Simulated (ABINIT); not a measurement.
# LiHPd (P4/mmm) in ABINIT: equation of state

How stiff is LiHPd in PBE, and what volume does it want? The cell is scaled to several volumes.

Program: ABINIT 10.8.3 (patched build). These are calculated values, not measurements. Logs are shortened: lines on timing, memory, paths and dates and some standing lists are left out, and cuts for length are marked. The log counts tension as positive stress, the text compression.

## Step 1: Starting point

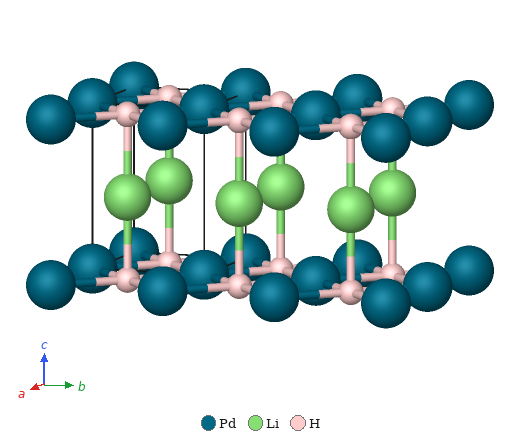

The structure, seen slightly off an axis (palladium blue, lithium green, hydrogen pink).

The cell comes from a database or a generator and needn't be the stable form of this composition.

## Step 2: Equation of state, PBE

run.abi

```
ndtset 7
getwfk -1
scalecart1 3*0.9795861087
scalecart2 3*0.9864848297
scalecart3 3*0.9932883884
scalecart4 3*1.0000000000
scalecart5 3*1.0066227096
scalecart6 3*1.0131594038
scalecart7 3*1.0196128224

pp_dirpath "./"
pseudos "Pd.GGA_PBE-JTH.xml, Li.GGA_PBE-JTH.xml, H.GGA_PBE-JTH.xml"

acell 3*1.0
rprim
     5.2524308355     0.0000000000     0.0000000000
     0.0000000000     5.2524308355     0.0000000000
     0.0000000000     0.0000000000     7.3780868669
ntypat 3
znucl 46 3 1
natom 3
typat 1 2 3
xred
     0.0000000000     0.0000000000     0.0000000000
     0.5000000000     0.5000000000     0.5000000000
     0.5000000000     0.5000000000     0.0000000000

ecut 25.0
pawecutdg 47.0

kptopt 1
ngkpt 10 10 7
nshiftk 1
shiftk 0.0 0.0 0.0

ixc 11

nband 15
occopt 3
tsmear 0.00183747

nstep 100
tolvrs 1.0e-9

iomode 3
prtwf 1
prtden 0
prteig 0
prtebands 0
enunit 1
```

Potentials or basis: JTH PAW PBE v2.0.

Started as:

```sh
> abinit run.abi > log 2>&1
```

run.abo:

```text
.Version 10.8.3 of ABINIT
 DATASET    1 : space group P4/m m m (#123); Bravais tP (primitive tetrag.)
================================================================================
 Values of the parameters that define the memory need for DATASET  1.
     intxc =       0    ionmov =       0      iscf =      17    lmnmax =      18
     lnmax =       6     mgfft =      36  mpssoang =       3    mqgrid =    3001
     natom =       3  nloc_mem =       2    nspden =       1   nspinor =       1
    nsppol =       1      nsym =      16    n1xccc =       1    ntypat =       3
    occopt =       3   xclevel =       2
       mpw =        1162          nfft =       20736          nkpt =          84
 PAW method is used; the additional fine FFT grid is defined by:
   mgfftf=        48    nfftf =     49152
================================================================================
================================================================================
[... 71 lines left out ...]
 DATASET    7 : space group P4/m m m (#123); Bravais tP (primitive tetrag.)
================================================================================
 Values of the parameters that define the memory need for DATASET  7.
     intxc =       0    ionmov =       0      iscf =      17    lmnmax =      18
     lnmax =       6     mgfft =      36  mpssoang =       3    mqgrid =    3001
     natom =       3  nloc_mem =       2    nspden =       1   nspinor =       1
    nsppol =       1      nsym =      16    n1xccc =       1    ntypat =       3
    occopt =       3   xclevel =       2
       mpw =        1308          nfft =       26244          nkpt =          84
 PAW method is used; the additional fine FFT grid is defined by:
   mgfftf=        48    nfftf =     62208
================================================================================
================================================================================

--------------------------------------------------------------------------------
------------- Echo of variables that govern the present computation ------------
--------------------------------------------------------------------------------
 -outvars: echo values of preprocessed input variables --------
            acell      1.0000000000E+00  1.0000000000E+00  1.0000000000E+00 Bohr
              amu      1.06420000E+02  6.94100000E+00  1.00794000E+00
             ecut      2.50000000E+01 Hartree
           enunit           1
           getwfk          -1
                       outvar_i_n : Printing only first  50 k-points.
              ixc          11
           jdtset        1    2    3    4    5    6    7
                       outvar_i_n : Printing only first  50 k-points.
         kptrlatt       10    0    0      0   10    0      0    0    7
          kptrlen1     5.05922998E+01
          kptrlen2     5.09485954E+01
          kptrlen3     5.12999761E+01
          kptrlen4     5.16466081E+01
          kptrlen5     5.19886486E+01
          kptrlen6     5.23262466E+01
          kptrlen7     5.26595438E+01
            natom           3
[... 156 lines left out ...]
 Compensation charge density is not taken into account in XC energy/potential

- pspini: atom type   2  psp file is ./Li.GGA_PBE-JTH.xml
 Pseudopotential format is: paw10
 basis_size (lnmax)=  5 (lmn_size=  9), orbitals=   0   0   0   1   1
 Spheres core radius: rc_sph= 1.60264751
 Shapefunction is BESSEL type: shapef(r,l)=aa(1,l)*jl(q(1,l)*r)+aa(2,l)*jl(q(2,l)*r)
 Radius for shape functions =  1.30023672
 Compensation charge density is not taken into account in XC energy/potential

- pspini: atom type   3  psp file is ./H.GGA_PBE-JTH.xml
 Pseudopotential format is: paw10
 basis_size (lnmax)=  3 (lmn_size=  5), orbitals=   0   0   1
 Spheres core radius: rc_sph= 0.99495033
 Shapefunction is SIN type: shapef(r)=[sin(pi*r/rshp)/(pi*r/rshp)]**2
 Radius for shape functions =  0.79672474
 Compensation charge density is not taken into account in XC energy/potential

   1.13428577E+03                                ecore*ucvol(ha*bohr**3)
--------------------------------------------------------------------------------

================================================================================

--- !BeginCycle
iteration_state: {dtset: 1, }
solver: {iscf: 17, nstep: 100, nline: 4, wfoptalg: 10, }
tolerances: {tolvrs: 1.00E-09, }
...
[... 1324 lines left out ...]
-Cartesian components of stress tensor (GPa)         [Pressure= -3.2555E+00 GPa]
- sigma(1 1)=  4.24788004E+00  sigma(3 2)=  0.00000000E+00
- sigma(2 2)=  4.24788004E+00  sigma(3 1)=  0.00000000E+00
- sigma(3 3)=  1.27067155E+00  sigma(2 1)=  0.00000000E+00

== END DATASET(S) ==============================================================
================================================================================

 -outvars: echo values of variables after computation  --------
            acell      1.0000000000E+00  1.0000000000E+00  1.0000000000E+00 Bohr
           etotal1    -1.3696679909E+02
           etotal2    -1.3696792908E+02
           etotal3    -1.3696869560E+02
           etotal4    -1.3696914895E+02
           etotal5    -1.3696932056E+02
           etotal6    -1.3696923488E+02
           etotal7    -1.3696892699E+02
            fcart1    -0.0000000000E+00 -0.0000000000E+00 -0.0000000000E+00
                      -0.0000000000E+00 -0.0000000000E+00 -0.0000000000E+00
                      -0.0000000000E+00 -0.0000000000E+00 -0.0000000000E+00
            fcart2    -0.0000000000E+00 -0.0000000000E+00 -0.0000000000E+00
                      -0.0000000000E+00 -0.0000000000E+00 -0.0000000000E+00
                      -0.0000000000E+00 -0.0000000000E+00 -0.0000000000E+00
            fcart3    -0.0000000000E+00 -0.0000000000E+00 -0.0000000000E+00
                      -0.0000000000E+00 -0.0000000000E+00 -0.0000000000E+00
                      -0.0000000000E+00 -0.0000000000E+00 -0.0000000000E+00
            fcart4    -0.0000000000E+00 -0.0000000000E+00 -0.0000000000E+00
[... 52 lines left out ...]
           xangst3     0.0000000000E+00  0.0000000000E+00  0.0000000000E+00
                       1.3804059986E+00  1.3804059986E+00  1.9390555893E+00
                       1.3804059986E+00  1.3804059986E+00  0.0000000000E+00
           xangst4     0.0000000000E+00  0.0000000000E+00  0.0000000000E+00
                       1.3897333491E+00  1.3897333491E+00  1.9521577137E+00
                       1.3897333491E+00  1.3897333491E+00  0.0000000000E+00
           xangst5     0.0000000000E+00  0.0000000000E+00  0.0000000000E+00
                       1.3989371494E+00  1.3989371494E+00  1.9650862873E+00
                       1.3989371494E+00  1.3989371494E+00  0.0000000000E+00
           xangst6     0.0000000000E+00  0.0000000000E+00  0.0000000000E+00
                       1.4080214114E+00  1.4080214114E+00  1.9778469453E+00
                       1.4080214114E+00  1.4080214114E+00  0.0000000000E+00
           xangst7     0.0000000000E+00  0.0000000000E+00  0.0000000000E+00
                       1.4169899424E+00  1.4169899424E+00  1.9904450362E+00
                       1.4169899424E+00  1.4169899424E+00  0.0000000000E+00
             xred      0.0000000000E+00  0.0000000000E+00  0.0000000000E+00
                       5.0000000000E-01  5.0000000000E-01  5.0000000000E-01
                       5.0000000000E-01  5.0000000000E-01  0.0000000000E+00
 Calculation completed.
```

Wall time 7.1 min (1 thread of Arm Neoverse V1, shared host); peak memory 0.19 GiB.

What came out:

- Equilibrium volume: 10.29 Å³/atom
- Bulk modulus at fixed shape and positions: 92 GPa
- Pressure derivative of the bulk modulus: 4.9

Energy against volume, from the lowest point:
| volume (Å³/atom) | energy (meV/atom) |
| --- | --- |
| 9.451 | 22.87 |
| 9.652 | 12.62 |
| 9.853 | 5.67 |
| 10.054 | 1.56 |
| 10.255 | 0.00 |
| 10.456 | 0.78 |
| 10.657 | 3.57 |

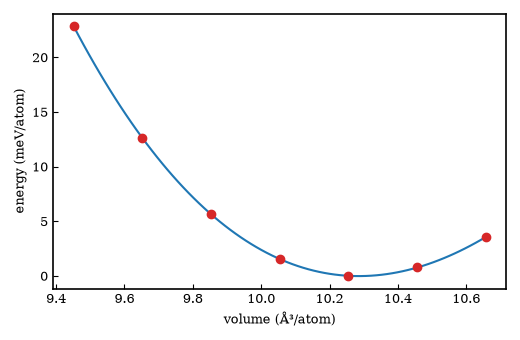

E(V) and its fit.

Caveat: pressures at fixed basis lie under the slope of the energies; the cell was scaled at fixed shape and fractional positions, which overstates the stiffness of a crystal with free parameters, most of all of layers and chains.
